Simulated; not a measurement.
# Single-point calculation of ZrO2

The run: single-point calculation of ZrO2 (P4₂/nmc, 12 atoms in the cell). Method and program: DFT PBE, scalar-relativistic, plane waves, PAW, no spin polarisation.

The structure derives from a Materials Project entry. It belongs to a series of runs on one base structure; here: band edges sought over the zone.

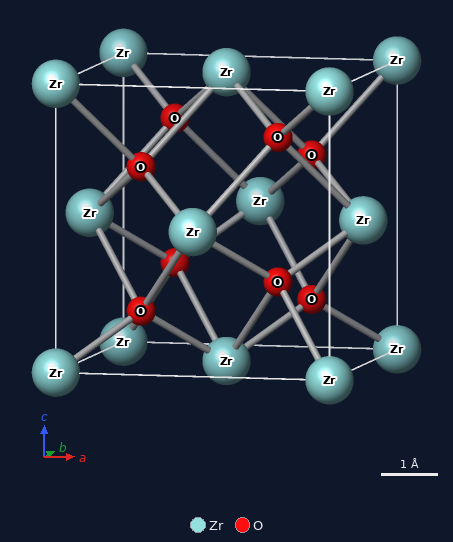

Figure 1. The structure (ball-and-stick view of the cell of the calculation, seen slightly off an axis).

The input
```yaml
crystal:
  lattice:
    - [3.6210004922, -3.6210004922, 0.0]
    - [3.6210004922, 3.6210004922, 0.0]
    - [0.0, 0.0, 5.2824377949]
  atoms:
    - { symbol: Zr, position: [0.5, 0.5, 0.0] }
    - { symbol: Zr, position: [0.0, 0.0, 0.0] }
    - { symbol: Zr, position: [0.0, 0.5, 0.5] }
    - { symbol: Zr, position: [0.5, 0.0, 0.5] }
    - { symbol: O, position: [0.25, 0.75, 0.3071893799] }
    - { symbol: O, position: [0.75, 0.25, 0.3071893799] }
    - { symbol: O, position: [0.75, 0.25, 0.8071893799] }
    - { symbol: O, position: [0.25, 0.75, 0.8071893799] }
    - { symbol: O, position: [0.75, 0.75, 0.6928106201] }
    - { symbol: O, position: [0.25, 0.25, 0.6928106201] }
    - { symbol: O, position: [0.25, 0.25, 0.1928106201] }
    - { symbol: O, position: [0.75, 0.75, 0.1928106201] }
basis:
  ecutwfc: 420
kpoints:
  mp_grid: { grid: [6, 6, 4] }
  band_path: { path: [VBM, CBM], npoints: 2 }
hamiltonian:
  xc: pbe
scf:
  occupations: { method: gaussian, width: 0.02 }
output:
  forces: true
  stress: true
  eigenvalues: true
checkpoint:
  read: start.run
  write: ck
  compress: false
  write_wavefunctions: false
  write_every: 100000
```

Machine: 2 threads of Intel Xeon (Sapphire Rapids), 32 GiB of memory available, shared host.

Launch command:
```bash
dft run input.yaml --threads 2 --pin off --max-ram 5120MiB --backend cpu --events-out ev --progress --plain --runs-dir out
```

Output
```
Engine: dft, x86_64-unknown-linux-gnu
Pseudopotentials: kind: paw
Pseudopotential: Zr, paw, valence charge 12, recommended cutoff 420 eV (normal), Zr.paw
Pseudopotential: O, paw, valence charge 6, recommended cutoff 420 eV (normal), O.paw
Functional definition: PBE
  parameter kappa = 0.804
  parameter beta = 0.06672455060314922
  exchange = pbe_x(kappa = kappa, mu = beta*pi^2/3)
  correlation = pbe_c(beta = beta)
Crystal: 12 atoms, lattice volume = 138.523 Å³
Basis set: ecut = 420 eV, 2697 PW (Γ), exchange–correlation on 72×72×72 points (8 copies of the dense FFT grid, shifted against one another)
Bands: 60, of which v1, the nominal top of the filled ones, is band 48 counted from 1 (47 counted from 0)
Symmetry: 32 space group operations
Space group: P42/nmc (ITA 137), of the structure as read, at distance tolerance 5.2e-5 Å
k-points: 30 of 144
Non-local potential: Zr, projectors of the file, l = 0: 3, l = 1: 2, l = 2: 2, l = 3: 2
Non-local potential: O, projectors of the file, l = 0: 2, l = 1: 2, l = 2: 1
PAW form: soft (Blöchl's): semilocal exchange-correlation on the pseudo side does not see the compensation charge
PAW one-centre angular grid: Zr, 590 points (default); XC on 64 Gauss nodes
PAW one-centre angular grid: O, 110 points (default); XC on 64 Gauss nodes
Initial density: read from a saved state, or passed on in memory by an earlier SCF of this step, an earlier step, the calling program or the single point that the run made first
Initial wavefunctions: pseudopotential atomic-orbital guess
Functional: x = pbe(κ = 0.804, μ = 0.2195149727645171), c = pbe(β = 0.06672455060314922)
iter 1 solved again at ethr=4.80e-9 eV; its pass at ethr=3.10e-3 eV (dr2=4.61e-6 eV) is discarded
SCF iter   1: F=—  HF=-21295.693973 eV  |F-HF|=—  |Δ(HF+E_count)|=         —  Δρ=1.21e-6  dr2=7.22e-10  ethr=4.80e-9  ⟨swp⟩=4.5  Hψ=12850  notcnv=0
preconditioner: auto → Resta (q_TF=auto, 2.567 Å⁻¹)  ε∞=4.2  [insulator: Δε(μ)=4.038 eV  Ē_g=16.615 eV  σ=0.020 eV  W_gap=1.00  n_scr=32 (ndim 8)  ℏωp=29.6 eV  f_vac=0.020  D(μ)=0.00/eV (n_scr^D=0)  ε∞_Penn≈4.2]
SCF iter   2: F=-21295.693975 eV  HF=-21295.693975 eV  |F-HF|=5.75e-10  |Δ(HF+E_count)|=   1.61e-6  Δρ=6.64e-7  dr2=2.74e-10  ethr=1.00e-12  ⟨swp⟩=6.5  Hψ=5667  notcnv=0
SCF 1 converged in 2 iterations: F = -21295.693975 eV  dr2 = 2.74e-10
  greatest PAW one-centre occupation: 0.995 electrons in one spin orbital (limit 2), on the Zr atom at site 3 (counted from 0), in its partial waves of l = 0
NSCF: frozen V_eff on 40 k-points
NSCF: frozen V_eff on 40 k-points
NSCF: frozen V_eff on 40 k-points
NSCF: frozen V_eff on 40 k-points
NSCF: frozen V_eff on 3 k-points
NSCF: frozen V_eff on 17 k-points
NSCF: frozen V_eff on 8 k-points
NSCF: frozen V_eff on 16 k-points
NSCF: frozen V_eff on 16 k-points
NSCF: frozen V_eff on 3 k-points
NSCF: frozen V_eff on 11 k-points
NSCF: frozen V_eff on 3 k-points
NSCF: frozen V_eff on 3 k-points
SCF converged after 2 iterations
Free energy (F): -21295.693975 eV
Harris-Foulkes:  -21295.693975 eV  (|F-HF|=5.75e-10)
Internal energy: -21295.693975 eV  (E = F + TS)
E sigma→0 (E₀):  -21295.693975 eV
Fermi energy:    12.747536 eV
--- Per-component energies (eV) ---
  E_band       = -325.482351
  E_kinetic    = 2744.742121
  E_local      = -4783.963962  (includes V_loc(G=0)·N_el)
  E_nonlocal   = 686.020974
  E_hartree    = 1578.045295
  E_xc         = -1245.879244
  E_vxc        = -1528.589809  (∫ρ·V_xc dr)
  E_paw        = -13075.330074  (= ΣΔE_a)
  E_vpaw       = -599.802679  (= ΣTr[D̂ρ^β])
  E_aug_tail   = 0.020080  (compensation charges beyond the density's cutoff)
  E_ewald      = -7199.349165
  E_smearing   = -0.000000  (= −TS)
  E_closure    = 0.000000  (closes the sum)
  Σ components = -21295.693975   (vs F -21295.693975, Δ=0.00e0)
--- Forces (eV/Å), atoms counted from 1 ---
  atom   1  Zr    -0.00000000     0.00000000    -0.00000000
  atom   2  Zr    -0.00000000     0.00000000     0.00000000
  atom   3  Zr     0.00000000    -0.00000000    -0.00000000
  atom   4  Zr     0.00000000    -0.00000000     0.00000000
  atom   5  O      0.00000000    -0.00000000     0.00056387
  atom   6  O      0.00000000    -0.00000000     0.00056387
  atom   7  O     -0.00000000     0.00000000     0.00056387
  atom   8  O     -0.00000000     0.00000000     0.00056387
  atom   9  O     -0.00000000     0.00000000    -0.00056387
  atom  10  O     -0.00000000    -0.00000000    -0.00056387
  atom  11  O      0.00000000    -0.00000000    -0.00056387
  atom  12  O      0.00000000    -0.00000000    -0.00056387
  max |Σ_I F_I| component: 5.20e-18 eV/Å
--- Stress (GPa, compression-positive) ---
        0.007331       0.000000       0.000000
        0.000000       0.007331       0.000000
        0.000000       0.000000       0.019792
  P = ⅓ Tr σ = 0.0115 GPa (0.115 kbar)
--- Band table (eV; the first three rows and the last of 30) ---
  k-point 0: bands = ["-36.7424", "-36.6973", "-36.6891", "-36.6891", "-15.2933", "-15.2933", "-15.2355", "-14.8815", "-14.8815", "-14.7750", "-14.7750", "-14.7492", "-14.7492", "-14.6657", "-14.6196", "-14.6196", "-6.6843", "-5.5153", "-5.2881", "-5.2881", "-4.9885", "-4.7321", "-4.7321", "-4.6842", "5.7108", "5.7108", "6.0683", "6.2442", "6.4386", "6.4386", "8.0644", "8.0644", "8.1857", "8.1857", "8.4169", "8.4169", "9.3908", "9.3908", "9.6636", "9.6636", "9.8779", "9.9594", "9.9594", "10.1900", "10.1900", "10.5637", "10.6327", "10.6327", "14.7662", "15.2897", "15.7807", "15.7807", "15.8839", "16.1517", "16.2336", "16.2336", "16.8350", "16.8350", "17.2446", "17.2446"]
  k-point 1: bands = ["-36.7358", "-36.7039", "-36.6891", "-36.6891", "-15.2361", "-15.2361", "-15.1603", "-14.9452", "-14.9452", "-14.7762", "-14.7762", "-14.7586", "-14.7305", "-14.7305", "-14.6387", "-14.6387", "-6.4520", "-5.4021", "-5.2678", "-5.2018", "-5.2018", "-4.8089", "-4.8089", "-4.8077", "6.0014", "6.0014", "6.4993", "6.6029", "6.6029", "6.7848", "7.7064", "7.7064", "7.8540", "7.8540", "8.4092", "8.4092", "9.1317", "9.3538", "9.3538", "9.6559", "9.6559", "9.7358", "9.8360", "9.8360", "10.4689", "10.4689", "10.6692", "10.6692", "14.9083", "15.5177", "15.6939", "15.8004", "15.8004", "16.1107", "16.3304", "16.3304", "16.8677", "16.8677", "17.1502", "17.1502"]
  k-point 2: bands = ["-36.7199", "-36.7199", "-36.6891", "-36.6891", "-15.0939", "-15.0939", "-15.0939", "-15.0939", "-14.9682", "-14.9682", "-14.7773", "-14.7773", "-14.6887", "-14.6887", "-14.6809", "-14.6809", "-5.8789", "-5.8789", "-5.1138", "-5.1138", "-5.0006", "-5.0006", "-5.0006", "-5.0006", "6.6117", "6.6117", "6.9804", "6.9804", "6.9963", "6.9963", "7.2326", "7.2326", "7.6802", "7.6802", "8.1385", "8.1385", "8.9930", "8.9930", "8.9930", "8.9930", "9.2186", "9.2186", "10.1272", "10.1272", "10.6083", "10.6083", "10.7066", "10.7066", "15.2777", "15.2777", "15.8139", "15.8139", "15.9447", "15.9447", "16.4323", "16.4323", "16.9794", "16.9794", "16.9794", "16.9794"]
  k-point 29: bands = ["-36.7044", "-36.7044", "-36.7044", "-36.7044", "-15.2384", "-15.2384", "-15.2384", "-15.2384", "-14.7354", "-14.7354", "-14.7354", "-14.7354", "-14.6675", "-14.6675", "-14.6675", "-14.6675", "-5.7737", "-5.7737", "-5.7737", "-5.7737", "-4.7472", "-4.7472", "-4.7472", "-4.7472", "6.9984", "6.9984", "6.9984", "6.9984", "7.3525", "7.3525", "7.3525", "7.3525", "8.4001", "8.4001", "8.4001", "8.4001", "8.9837", "8.9837", "8.9837", "8.9837", "9.4366", "9.4366", "9.4366", "9.4366", "9.9335", "9.9335", "9.9335", "9.9335", "15.2392", "15.2392", "15.2392", "15.2392", "15.5864", "15.5864", "15.5864", "15.5864", "16.9967", "16.9967", "16.9967", "16.9967"]
```

Results in brief

```json
{"quantity": "outcome", "value": "converged"}
{"quantity": "space group (tolerance 0.01 Å)", "value": "P4₂/nmc (137)"}
{"quantity": "electrons treated", "value": "96"}
{"quantity": "free energy", "value": "−21295.6940 eV"}
{"quantity": "Fermi energy", "value": "12.748 eV"}
{"quantity": "gap on the k-point mesh", "value": "4.04 eV"}
{"quantity": "gap on the band path", "value": "4.03 eV"}
{"quantity": "pressure", "value": "0.01 GPa"}
{"quantity": "largest force (length of the vector)", "value": "0.001 eV/Å"}
{"quantity": "wall time", "value": "35 s (CPU time 68 s)"}
{"quantity": "peak memory", "value": "0.58 GiB"}
```
